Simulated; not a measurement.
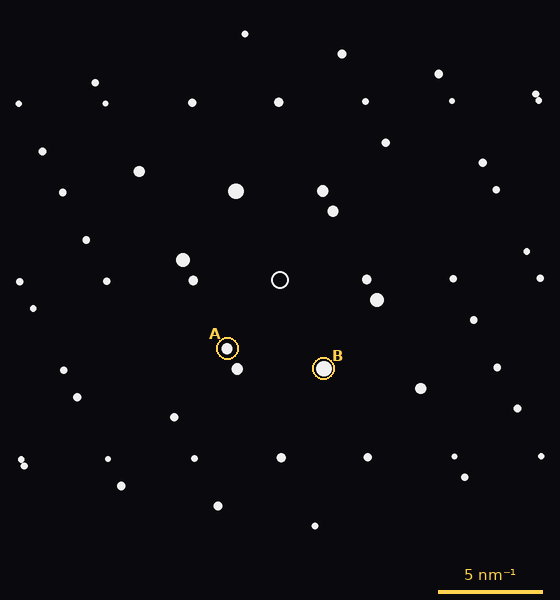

The pattern is a kinematic simulation for 200 kV electrons (no multiple scattering; isotropic B = 0.5 Å²). Two individuals of a reflection twin are superposed (a geometric construction: whether this twin forms is not tested; the second individual is smaller and so fainter). Crystal: Os, space group P6_3/mmc (No. 194), a = 2.76 Å, c = 4.35 Å (hexagonal axes), zone axis [101]. Structure: the end point of a relaxation with the program, DFT, revPBE, plane waves (420 eV) with PAW, scalar-relativistic.

```
Os
1.0
     2.76269    0.00000    0.00000
    -1.38135    2.39256    0.00000
     0.00000    0.00000    4.35285
Os
2
Direct
  0.33333 0.66667 0.25000
  0.66667 0.33333 0.75000
```

In the first individual spot A is 0 -1 0 and spot B is 1 -1 -1.

Question: Find the twin plane.

Answer: (1-1-1). The spot positions of the combined pattern are mirror-symmetric about the row through 1 -1 -1 (d = 2.097 Å), which both individuals share, while a single individual has only symmetry 2mm without that mirror line. Friedel's law adds a mirror line at right angles, along which no low-index reflection lies.

Question: Which other reflections coincide?

Answer: Within the frame only the reflections of the common row coincide.

Timing: a run of the revPBE relaxation behind this (2 atoms in its input) needed 2.2 s of wall time on 4 threads (processor not recorded). The program was a development build.
